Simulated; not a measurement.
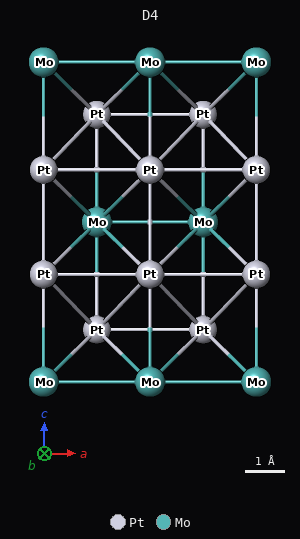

A crystal of MoPt2 (set up in Immm), relaxed (cell and atoms) with several dispersion corrections. The picture shows the result with D4. A ball-and-stick model of the conventional cell (2 times the calculation's cell), repeated 2 × 1 × 1 with one cell outlined, seen along the b axis. Lengths and directions refer to the drawn axes.

Computed with an electronic-structure code: PBEsol, built-in PAW. (plane-wave cutoff 420 eV; k-point mesh 12 × 12 × 12; occupations fermi-dirac; smearing width 0.05 eV; no spin polarisation; cell and atoms relaxed; force threshold 0.01 eV/Å)

| dispersion correction | volume (Å³/atom) | a (Å) | b (Å) | c (Å) |
| --- | --- | --- | --- | --- |
| D4 | 14.668 | 2.738 | 3.907 | 8.226 |
| D3(BJ) | 14.482 | 2.726 | 3.891 | 8.191 |
| D3(BJ)-ATM | 14.585 | 2.733 | 3.900 | 8.211 |
| none | ? | ? | ? | ? |

One row is withheld. What does the calculation give there?

Answer. With none the volume is the largest of the series, above D4 (14.668). The calculation gives 14.871 Å³/atom (a = 2.752 Å, b = 3.923 Å, c = 8.265 Å). In order of volume: D3(BJ) < D3(BJ)-ATM < D4 < none; the spread is 2.7 %.

Timing: 4 timed runs behind this (inputs of 3 atoms) took 51 to 76 s of wall time each, on 2 threads of AMD EPYC 7R43 (Zen 3). Of these: PBEsol+D3(BJ) cell relaxation, 51 s; PBEsol+D4 cell relaxation, 58 s; PBEsol cell relaxation, 74 s. Each time covers all that its run computed. The hosts were shared with other jobs. The program was a development build.
